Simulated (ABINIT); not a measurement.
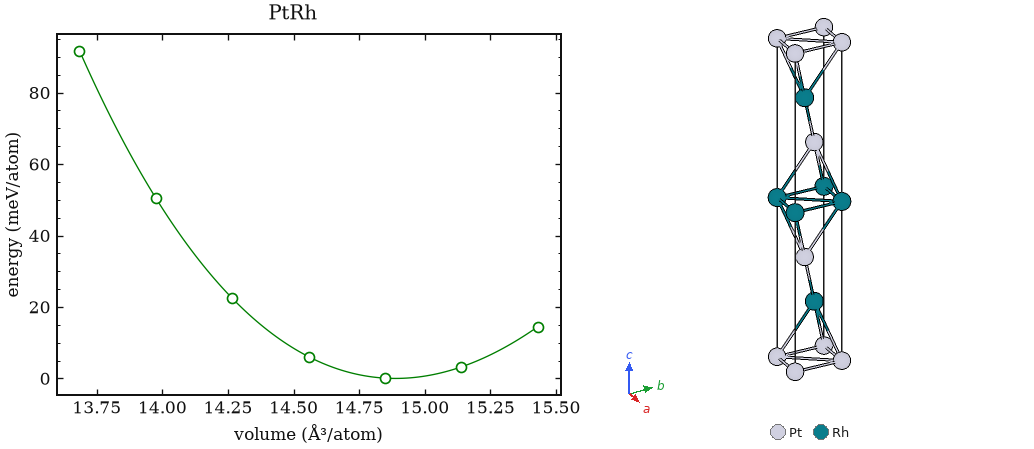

The figure shows the energy against volume for PtRh, space group R-3m (No. 166). The conventional cell is drawn beside the plot.

Structure:
```
Pt Rh
1.0
     1.37026    0.79112    4.47624
    -1.37026    0.79112    4.47624
     0.00000   -1.58224    4.47624
Pt Rh
1 1
Direct
  0.00000 0.00000 0.00000
  0.50000 0.50000 0.50000
```

How it was computed, with ABINIT 10.8.3: plane-wave DFT, no spin polarisation; energies at scaled volumes of the given cell, shape and fractions fixed, counted from the fit's minimum, third-order Birch-Murnaghan fit. Level: PBE.

- k mesh: 11×11×11
- occupations: Fermi–Dirac
- smearing width: 0.05 eV
- potentials: JTH PAW PBE v2.0
- wave cutoff: 435.4 eV
- program settings: ecut fine grid 870.764 eV

From this curve and the settings, what does the calculation give for the pressure at the same points?

The pressure falls from 26.34 GPa at volume 13.68 Å³/atom to −8.46 GPa at 15.43 Å³/atom, and changes sign near 14.87 Å³/atom.

```tsv
volume (Å³/atom)	pressure (GPa)
13.68	26.34
13.97	18.61
14.27	11.79
14.56	5.76
14.85	0.40
15.14	-4.31
15.43	-8.46
```

Caveats: pressures at fixed basis lie under the slope of the energies; spin-orbit coupling left out, heavy elements; shape and atomic fractions are frozen while scaling, which makes layered, chain and framework solids too stiff.

The PBE equation of state behind this (2 atoms in its input) took 15 min (wall time) on one thread of Arm Neoverse V2. Command: `abinit run.abi > log 2>&1`. The host was shared, so the time is rough.
